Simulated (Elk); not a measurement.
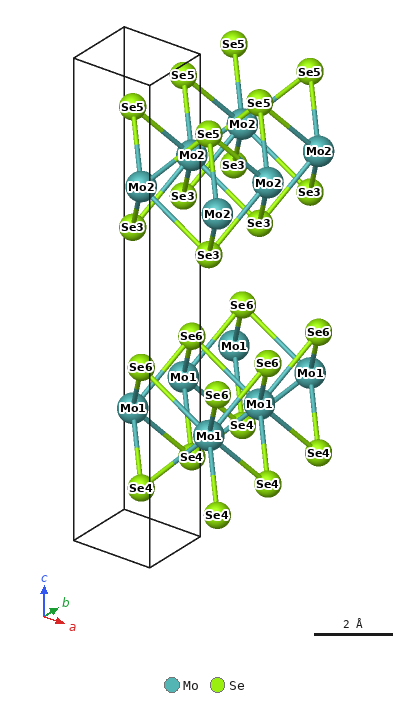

**Figure 1.** The input geometry (ball-and-stick view of the cell of the calculation, repeated 2 × 3 × 1, seen slightly off an axis; atoms are numbered from 1 in the order of the input).

**Run report: MoSe$_{2}$, single-point calculation**

- system: MoSe$_{2}$ (P6₃/mmc, 6 atoms in the cell)
- method: DFT, PBEsol, all-electron APW+lo, Dirac cores, scalar-relativistic bands; ground state, no spin polarisation (Elk 11.2.3 (patched build))

The structure derives from an entry of the Crystallography Open Database. It belongs to a series of runs on one base structure; here: rgkmax = 4.5.

Standard output
```
┌─────────────────────────────────┐
│ Elk code version 11.2.3 started │
└─────────────────────────────────┘

Info(readinput): the functional depends on the density's gradient
 twice the muffin-tin radial points are taken where nrmtscf is not given

┌──────────────────┐
│ Current task : 0 │
└──────────────────┘

Info(findsymcrys): atomic basis shift (lattice) :
   0.000000000      0.5000000000       0.000000000
See GEOMETRY.OUT for new atomic positions

Warning(gndstate): core states of species 2 leak from the muffin-tin :   0.4852825438E-03

┌──────────────────┐
│ Elk code stopped │
└──────────────────┘
```

INFO.OUT (set-up, first and last loops)
```
┌─────────────────────────┐
│ Elk code version 11.2.3 │
└─────────────────────────┘

All units are atomic (Hartree, Bohr, etc.)

┌─────────────────────────────────────────────────┐
│ Ground-state run starting from atomic densities │
└─────────────────────────────────────────────────┘

Lattice vectors :
   6.213419498       0.000000000       0.000000000
  -3.106709749       5.380979129       0.000000000
   0.000000000       0.000000000       24.37746701

Reciprocal lattice vectors :
   1.011228247      0.5838329007      -0.000000000
   0.000000000       1.167665801       0.000000000
   0.000000000      -0.000000000      0.2577456183

Unit cell volume      :    815.0430732
Brillouin zone volume :   0.3043400056

Muffin-tin inner radius fraction :   0.1000000000E-01

Nuclei treated as point charges

Species : 1 (Mo)
 parameters loaded from : Mo.in
 name : molybdenum
 nuclear charge    :   -42.00000000
 electronic charge :    42.00000000
 atomic mass :    174887.9214
 muffin-tin radius :    2.250000000
 number of radial points in muffin-tin :    897
 inner part over the whole radius :   0.9747536181E-02
 number on inner part of muffin-tin    :    641
 approximate nuclear radius :   0.8334154960E-04
 number of mesh points to nuclear radius :    333
 atomic positions (lattice), magnetic fields (Cartesian) :
  1 :   0.33333333  0.16666667  0.25000000    0.00000000  0.00000000  0.00000000
  2 :  -0.33333333 -0.16666667 -0.25000000    0.00000000  0.00000000  0.00000000

Species : 2 (Se)
 parameters loaded from : Se.in
 name : selenium
 nuclear charge    :   -34.00000000
 electronic charge :    34.00000000
 atomic mass :    143935.2749
 muffin-tin radius :    2.080000000
 number of radial points in muffin-tin :    749
 inner part over the whole radius :   0.9783368048E-02
 number on inner part of muffin-tin    :    533
 approximate nuclear radius :   0.7785908700E-04
 number of mesh points to nuclear radius :    273
 atomic positions (lattice), magnetic fields (Cartesian) :
  1 :   0.33333333  0.16666667 -0.37500000    0.00000000  0.00000000  0.00000000
  2 :  -0.33333333 -0.16666667  0.12500000    0.00000000  0.00000000  0.00000000
  3 :   0.33333333  0.16666667 -0.12500000    0.00000000  0.00000000  0.00000000
  4 :  -0.33333333 -0.16666667  0.37500000    0.00000000  0.00000000  0.00000000

Total number of atoms per unit cell :    6
Total muffin-tin volume :    246.2040946
 ratio of muffin-tin to unit cell volume :   0.3020749488

Spin treatment :
 spin-unpolarised

Number of Bravais lattice symmetries :   24
Number of crystal symmetries         :   24
Crystal has inversion symmetry
Real symmetric eigensolver will be used

k-point grid :      6     6     2
k-point offset :    0.000000000       0.000000000       0.000000000
k-point set is reduced with full crystal symmetry group
Total number of k-points :       14

Muffin-tin radius times maximum |G+k| :    4.500000000
 using average radius
Maximum |G+k| for APW functions       :    2.106084243
Maximum (1/2)|G+k|²                   :    2.217795420
Maximum |G| for potential and density :    14.00000000
Constant for pseudocharge density :    8
 order of it for each species :   15  15
 order of it for pair densities of each species (exact exchange by exxq0 0: 16) :    4   3
Radial integration step length :    4

G-vector grid sizes :     28    28   112
Number of G-vectors :    37675

Maximum angular momentum used for
 APW functions            :    9
 outer part of muffin-tin :    7
 inner part of muffin-tin :    2

Total nuclear charge    :   -220.0000000
Total core charge       :    128.0000000
Total valence charge    :    92.00000000
Total excess charge     :    0.000000000
Total electronic charge :    220.0000000

Effective Wigner radius, rₛ :   0.9598935871

Number of empty states         :     30
Total number of valence states :     77
Total number of core states    :    128

Third-order local-orbitals added for an l without core states : T
Total number of local-orbitals :    116

Exchange-correlation functional :     22     0     0
 PBEsol, Phys. Rev. Lett. 100, 136406 (2008)
 gradient requirement :    1
 generalised gradient approximation (GGA)

Smearing type :    3
 Fermi-Dirac
Smearing width :   0.1000000000E-02
Effective electronic temperature (K) :    315.7750248

Mixing type :    3
 Broyden mixing, J. Phys. A: Math. Gen. 17, L317 (1984)

Kohn-Sham potential initialised from atomic data

┌──────────────────────────────┐
│ Self-consistent loop started │
└──────────────────────────────┘

┌─────────────────┐
│ Loop number : 1 │
└─────────────────┘

Energies :
 Fermi                       :     0.25156094476965
 sum of occupied eigenvalues :     -10446.550288584
 electron kinetic            :      18330.880112865
 core electron kinetic       :      17309.072487968
 Coulomb                     :     -35551.781256678
 Coulomb potential           :     -28015.715877847
 nuclear-nuclear             :     -1993.9061096102
 electron-nuclear            :     -39147.943035089
 Hartree                     :      5590.0678880213
 Madelung                    :     -21543.923317754
 xc potential                :     -761.71452360160
 exchange                    :     -575.90535733602
 correlation                 :     -12.645700997553
 electron entropic           :    -0.82934205132651E-07
 total energy                :     -17809.452202229

Charges :
 core                        :    128.0000000
 valence                     :    92.00000000
 interstitial                :    16.47910412
 muffin-tins (core leakage)
  species : 1 (Mo)
   atom 1                    :    38.40018684     (  0.4356477682E-05)
   atom 2                    :    38.40018684     (  0.4356477682E-05)
  species : 2 (Se)
   atom 1                    :    31.68013055     (  0.4895142640E-03)
   atom 2                    :    31.68013055     (  0.4895142640E-03)
   atom 3                    :    31.68013055     (  0.4895142640E-03)
   atom 4                    :    31.68013055     (  0.4895142640E-03)
 total in muffin-tins        :    203.5208959
 total calculated charge     :    219.9974312
 total charge                :    220.0000000
 error                       :   0.2568818065E-02

[... loops left out ...]

┌──────────────────┐
│ Loop number : 16 │
└──────────────────┘

Energies :
 Fermi                       :     0.30709766626607
 sum of occupied eigenvalues :     -10433.807747184
 electron kinetic            :      18339.701601764
 core electron kinetic       :      17308.319464716
 Coulomb                     :     -35559.024090619
 Coulomb potential           :     -28000.006836826
 nuclear-nuclear             :     -1993.9061096102
 electron-nuclear            :     -39178.951945149
 Hartree                     :      5613.8339641402
 Madelung                    :     -21559.020672206
 xc potential                :     -773.50251212250
 exchange                    :     -576.51177184990
 correlation                 :     -12.655502482710
 electron entropic           :    -0.43817127474612E-07
 total energy                :     -17808.489763231

Charges :
 core                        :    128.0000000
 valence                     :    92.00000000
 interstitial                :    15.81207591
 muffin-tins (core leakage)
  species : 1 (Mo)
   atom 1                    :    39.16551879     (  0.3983730139E-05)
   atom 2                    :    39.16551879     (  0.3983730139E-05)
  species : 2 (Se)
   atom 1                    :    31.46422163     (  0.4852825438E-03)
   atom 2                    :    31.46422163     (  0.4852825438E-03)
   atom 3                    :    31.46422163     (  0.4852825438E-03)
   atom 4                    :    31.46422163     (  0.4852825438E-03)
 total in muffin-tins        :    204.1879241
 total calculated charge     :    219.9973610
 total charge                :    220.0000000
 error                       :   0.2639001897E-02

┌──────────────────────────────┐
│ Self-consistent loop stopped │
└──────────────────────────────┘

Warning : core states of species 2 leak from the muffin-tin :   0.4852825438E-03

Wrote STATE.OUT
```

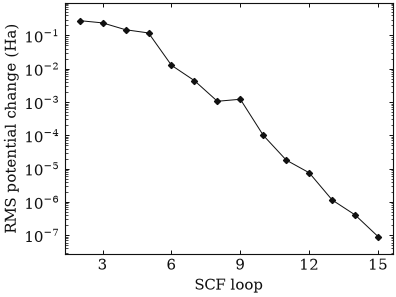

**Figure 2.** Convergence of the self-consistent field: RMS potential change against the SCF loop. The residual falls almost steadily, with no more than small rises.

This output came from the following input.

Input (elk.in)
```
tasks
  0

xctype
  22

rgkmax
  4.5

gmaxvr
  14.0

lmaxapw
  9

lmaxo
  7

lmaxi
  2

nrmtscf
  1.5

lradstp
  4

nempty
  5

epspot
  1e-06

epsengy
  0.0001

maxscl
  150

swidth
  0.001

sppath
  './'

avec
  6.21341949773 0.00000000000 0.00000000000
  -3.10670974887 5.38097912941 0.00000000000
  0.00000000000 0.00000000000 24.37746700767

atoms
  2
  'Mo.in'
  2
  0.333333333333 0.666666666667 0.250000000000   0.000 0.000 0.000
  0.666666666667 0.333333333333 0.750000000000   0.000 0.000 0.000
  'Se.in'
  4
  0.333333333333 0.666666666667 0.625000000000   0.000 0.000 0.000
  0.666666666667 0.333333333333 0.125000000000   0.000 0.000 0.000
  0.333333333333 0.666666666667 0.875000000000   0.000 0.000 0.000
  0.666666666667 0.333333333333 0.375000000000   0.000 0.000 0.000

ngridk
  6 6 2
```

Launch command:
```bash
OMP_NUM_THREADS=2 elk
```

Summary

| quantity | value |
| --- | --- |
| outcome | converged |
| space group (tolerance 0.01 Å) | P6₃/mmc (194) |
| total energy | −17808.489763 hartree |
| Fermi energy | 0.307098 hartree |
| gap on the k-point mesh | 0.56 eV |
| hardware | 2 threads of Arm Neoverse N1, 98 GiB of memory available, shared host |
| wall time | 22 s (CPU time 36 s) |
| peak memory | 0.13 GiB |

Notes

Settings noted for this run: rgkmax = 4.5. These settings are looser than, or depart from, a standard set-up, so the numbers are not reference values for this system. The program warns: core states of species 2 leak from the muffin-tin.
